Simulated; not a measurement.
**Ga6N7 (cell with a defect): density, localisation and related maps**

Input file:

```
crystal:
  lattice:
    - [0.0, 0.0, 5.2431684095]
    - [4.8275562239, -2.7871908853, 0.0]
    - [-1.0e-10, 5.5743817708, 0.0]
  atoms:
    - { symbol: Ga, position: [0.4991348631, 0.3333333333, 0.3333333333] }
    - { symbol: Ga, position: [0.4991348631, 0.0, 0.6666666667] }
    - { symbol: Ga, position: [0.4991348631, 0.6666666667, 1.0] }
    - { symbol: Ga, position: [0.9991348631, 0.0, 0.3333333333] }
    - { symbol: Ga, position: [0.9991348631, 0.6666666667, 0.6666666667] }
    - { symbol: Ga, position: [0.9991348631, 0.3333333333, 1.0] }
    - { symbol: "N", position: [0.8758651369, 0.3333333333, 0.3333333333] }
    - { symbol: "N", position: [0.8758651369, 0.0, 0.6666666667] }
    - { symbol: "N", position: [0.8758651369, 0.6666666667, 1.0] }
    - { symbol: "N", position: [0.3758651369, 0.0, 0.3333333333] }
    - { symbol: "N", position: [0.3758651369, 0.6666666667, 0.6666666667] }
    - { symbol: "N", position: [0.3758651369, 0.3333333333, 1.0] }
    - { symbol: "N", position: [0.200640354, 0.002238102, -0.022425528], spin: 1.0 }
basis:
  ecutwfc: 420
  xc_grid: 2
kpoints:
  mp_grid: { grid: [3, 3, 3], shift: [0.0, 0.0, 0.0] }
hamiltonian:
  xc: pbe
scf:
  occupations: { method: gaussian, width: 0.02 }
output:
  forces: true
  stress: false
  eigenvalues: true
  populations: true
  write_density: true
  write_potential: true
  elf: true
  volumetric_format: npy
magnetization:
  spin_polarized: true
relax:
  adjacent_minimum: "off"
  f_tol: 0.02
  max_steps: 60
```

Launched as:

```sh
dft run input.yaml --threads 4 --pin off --max-ram 10240MiB --backend cpu --events-out ev --progress --plain --runs-dir out
```

The fields are those of the run's last geometry, not of the input's.

Spin-polarised.

Method: DFT PBE, scalar-relativistic, plane waves, PAW.

Core electrons are frozen (PAW), and the valence fields are smoothed inside the atomic spheres.

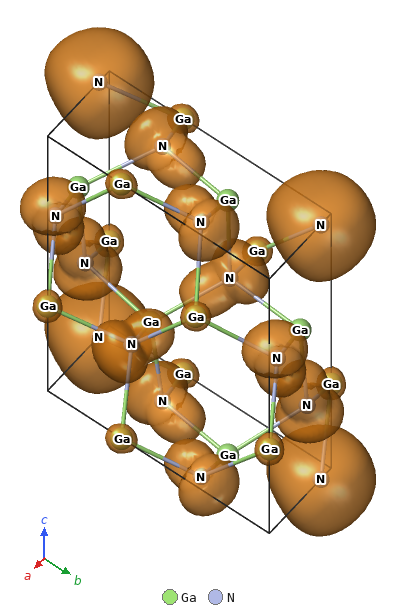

Figure 1. Isosurface of the spin density at +0.03 e/Å³ (orange), seen slightly off an axis. Sticks mark near contacts.

Q: Which atoms carry the moments, and with what signs?

A: The largest spin moments sit on N: +1.4 μB in one cell of 13 atoms, with smaller moments on other sites: N (up to +0.18 μB): with much of the spin spread outside that site. The cell of the calculation (13 atoms) carries 3.0 μB of net spin moment.

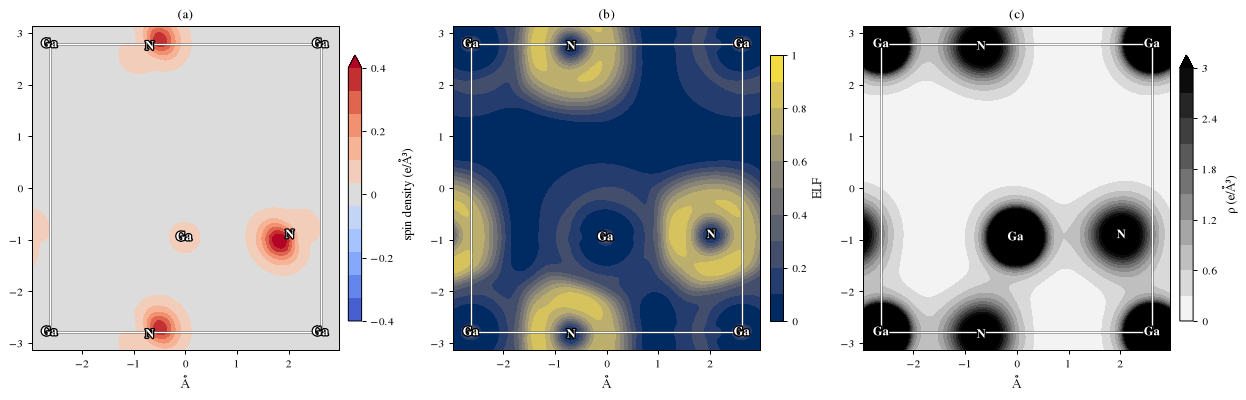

Figure 2. (a) spin density; (b) electron localisation function; (c) valence pseudo-density on the (011̄) plane of the calculation cell.

Q: Describe what can be read from this map.

A: The plane passes through Ga and N nuclei. Ga–N (1.93 Å): ρ is about 0.75 e/Å³ halfway; the ELF peaks at about 0.85 in the valence shell of N, 0.7 Å from its nucleus, and is about 0.45 at the midpoint. Ga–N (1.98 Å): ρ at the midpoint is about 0.71 e/Å³; the ELF peaks at about 0.85 in the valence shell of N, 0.7 Å from its nucleus, and is about 0.45 at the midpoint. Ga–N (2.04 Å): ρ at the midpoint is about 0.63 e/Å³; the ELF peaks at about 0.85 in the valence shell of N, 0.7 Å from its nucleus, and is about 0.40 at the midpoint. Between the atoms the lowest density in this plane is 0.03 e/Å³.

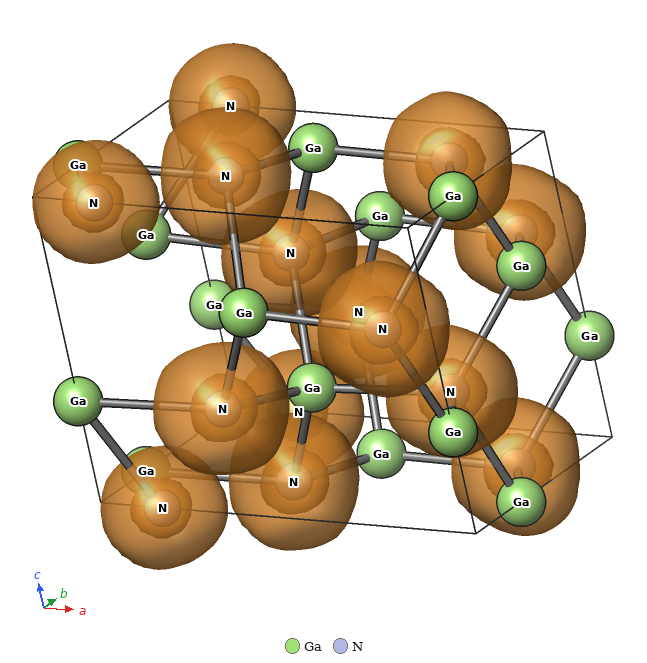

Figure 3. Isosurface of the ELF at 0.7 (orange), seen slightly off an axis. Core shells and regions of very low density are left out. Sticks mark near contacts.

Q: Where are the electrons localised?

A: The surface consists of seven regions wrapped around N (the valence shell of each), counted in one cell of 13 atoms. Any copies at cell faces, edges or corners count once. Profiles from the grid: Ga–N (1.91 Å): the ELF peaks at about 0.85 in the valence shell of N, 0.6 Å from its nucleus, and is about 0.50 at the midpoint.

Q: Does the calculation give a band gap?

A: It is gapped, with a Kohn–Sham gap of 0.50 eV on the k-point mesh, an upper bound to the gap of this method.

Timing: a run of the PBE relaxation behind this (13 atoms in its input) took 41 s on 4 threads of Intel Xeon Platinum 8488C (Sapphire Rapids), with a peak memory of 0.7 GiB. The host was shared, and the program was a development build.
